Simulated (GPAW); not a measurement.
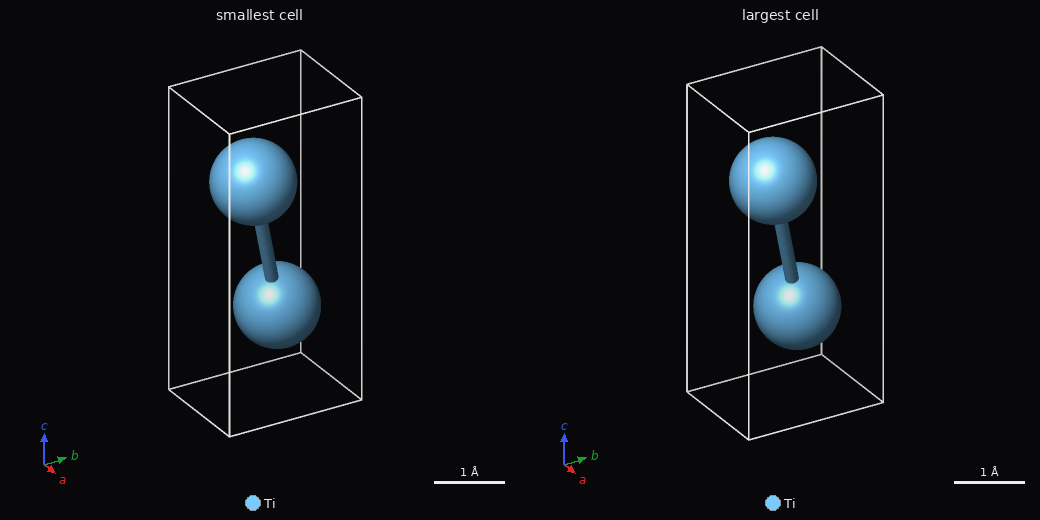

Ti, hexagonal close-packed (Mg type), space group P6₃/mmc (No. 194), relaxed (cell and atoms, zero pressure) with five choices of dispersion term on top of PBEsol; the smallest and the largest of the relaxed conventional cells are drawn to one scale (sticks follow a distance rule). The start was a structure as deposited in the Crystallography Open Database.

Alike in all runs: GPAW 26.7.0; functional PBEsol; potentials PAW data sets generated in the run's folder for this functional; cutoff 600 eV; k mesh 9 × 9 × 5 on the run's cell of 2 atoms; occupations fermi-dirac, width 0.05 eV; no spin polarisation; no spin-orbit coupling. All runs are metallic.

| level | volume (Å³/atom) | a (Å) | c (Å) |
| --- | --- | --- | --- |
| none | ? | ? | ? |
| D4 | 16.50 | 2.888 | 4.570 |
| D3(BJ) | 15.84 | 2.848 | 4.510 |
| D3(BJ)-ATM | 16.00 | 2.858 | 4.524 |
| D3 | 16.04 | 2.860 | 4.528 |

Q: What does none give?

A: Volume 16.65 Å³/atom; a 2.897 Å; c 4.583 Å. That is the largest volume of all.

Q: Order the levels by the relaxed volume, smallest first.

A: D3(BJ) (15.84 Å³/atom), D3(BJ)-ATM (16.00 Å³/atom), D3 (16.04 Å³/atom), D4 (16.50 Å³/atom), none (16.65 Å³/atom). Rows within a few tenths of a per cent can't be told apart.

Caveat: later steps reuse the first step's grids; the relaxed volumes lie -10 to -6 % from the starting cell; pairwise dispersion terms can overbind metals strongly.

Timing: 5 timed runs behind this (inputs of 2 atoms) took 85 to 90 s of wall time each (median 88 s), on one thread of Arm Neoverse V2. Of these: PBEsol cell relaxation, 85 s; PBEsol+D3 cell relaxation, 87 s; PBEsol+D3(BJ) cell relaxation, 89 s; PBEsol+D4 cell relaxation, 90 s. This isn't a like-for-like benchmark. The hosts were shared with other jobs.
